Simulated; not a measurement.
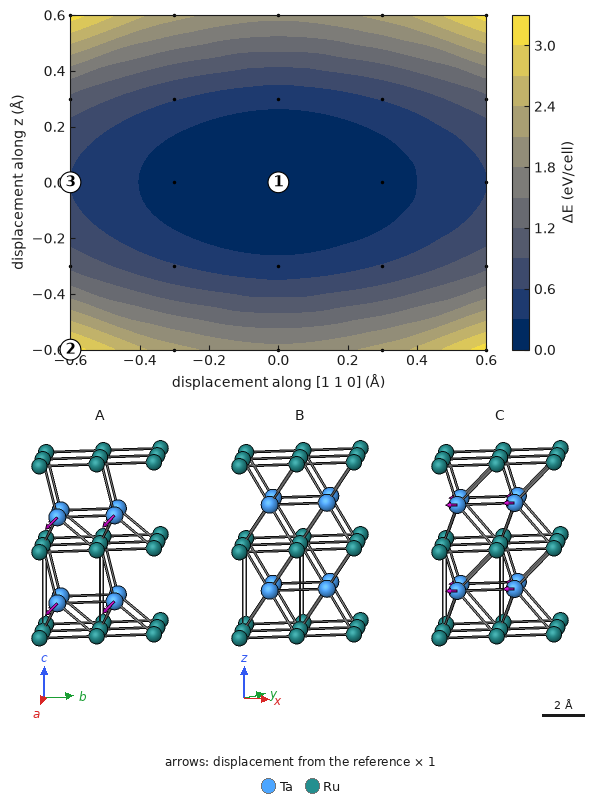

A crystal of TaRu (Cmmm): the Ta atom (one in each cell of 2 atoms) is moved over the plane of the Cartesian directions [1 1 0] and z, all else fixed. The map is interpolated between the computed points (dots). The frames are shuffled; each belongs to one numbered point. Style: ball-and-stick. Shown: the cell of the calculation, repeated 2 × 2 × 2 with one cell outlined, nearly along the normal of the scanned plane. Purple arrows: displacements from the reference.

All numbers below come from DFT PBEsol, scalar-relativistic, plane waves, PAW. (plane-wave cutoff 420 eV; k-point mesh 18 × 18 × 12; occupations gaussian; smearing width 0.15 eV; no spin polarisation). Energies (free energies at the smearing named) are counted from the cell as listed in its source, which wasn't relaxed.

**Which frame belongs to which numbered point?**

Point 1 is frame B, at (0.00, 0.00) and 0.00 eV/cell; 2 is frame A, at (−0.60, −0.60) and 3.15 eV/cell; 3 is frame C, at (−0.60, 0.00) and 0.59 eV/cell. In pairs of (displacement along [1 1 0] (Å); displacement along z (Å)): the lowest computed point lies at (0.00, 0.00) (0.00 eV/cell), the highest at (−0.60, −0.60), (0.60, 0.60), (0.60, −0.60), (−0.60, 0.60) (3.15 eV/cell).  Over the ranges scanned the energy rises more along the second axis, the displacement along z.

Timing: 9 of the runs behind this (PBEsol single point; inputs of 2 atoms) needed 46 s to 2.9 min of wall time each (median 93 s), on one thread of Intel Xeon at 2.5 GHz (Skylake/Cascade Lake). Launch command: `dft run input.yaml --threads 1 --pin off --max-ram 2560MiB --backend cpu --events-out ev --progress --plain --runs-dir out`. The hosts were shared, so the times are rough. The program was a development build.
